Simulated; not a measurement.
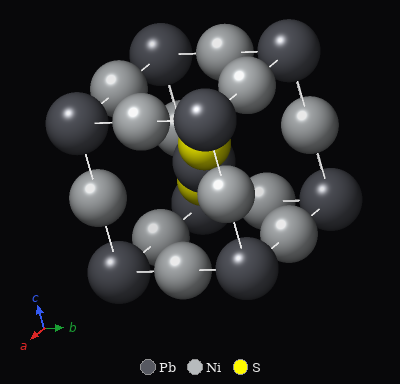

The crystal in a spheres-only representation, seen slightly off an axis. The simulation cell is outlined; an atom on or near a face, edge or corner is repeated at each equivalent position.

```
CELL_PARAMETERS angstrom
5.60526 0.00000 0.00000
2.80263 4.85430 0.00000
2.80263 1.61810 4.57668
ATOMIC_POSITIONS crystal
Pb 0.00000 0.00000 0.00000
Pb 0.50000 0.50000 0.50000
Ni 0.50000 0.00000 0.00000
Ni 0.00000 0.50000 0.00000
Ni 0.00000 0.00000 0.50000
S 0.28500 0.28500 0.28500
S 0.71500 0.71500 0.71500
```

The calculation used DFT, PAW plane waves, r2SCAN, with an energy cutoff of 500 eV, Brillouin-zone sampling on a 5×5×5 mesh, Fermi-Dirac smearing of 0.1 eV, collinear spins.

> What net charge does each kind of atom have (Bader)?

Ni +0.16 e; Pb +0.54 to +0.59 e; S -0.81 e.

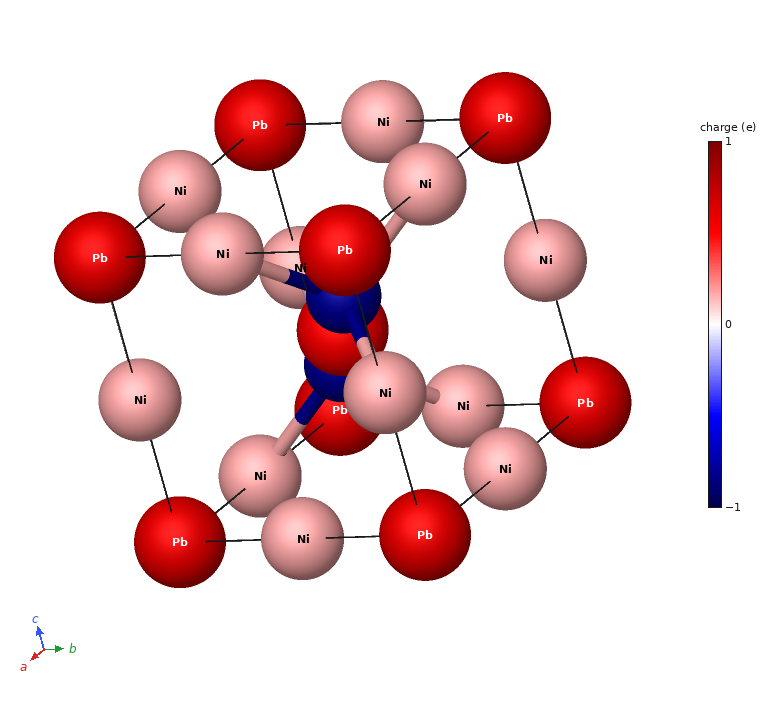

The atoms coloured by those charges.

Origin: a structure as deposited in the Crystallography Open Database, scaled to 101.6 % of the listed volume; unrelaxed. The program was used for an electronic-structure calculation on it.

At this level of theory the cell isn't at rest (stretched, at -5 GPa and force components up to 1.7 eV/Å), so its distances can differ from those at equilibrium, the more so the softer the solid.

Cost: the run behind this (7 atoms in its input) took 3.8 min of wall time on one thread (processor not recorded). The program was a development build.
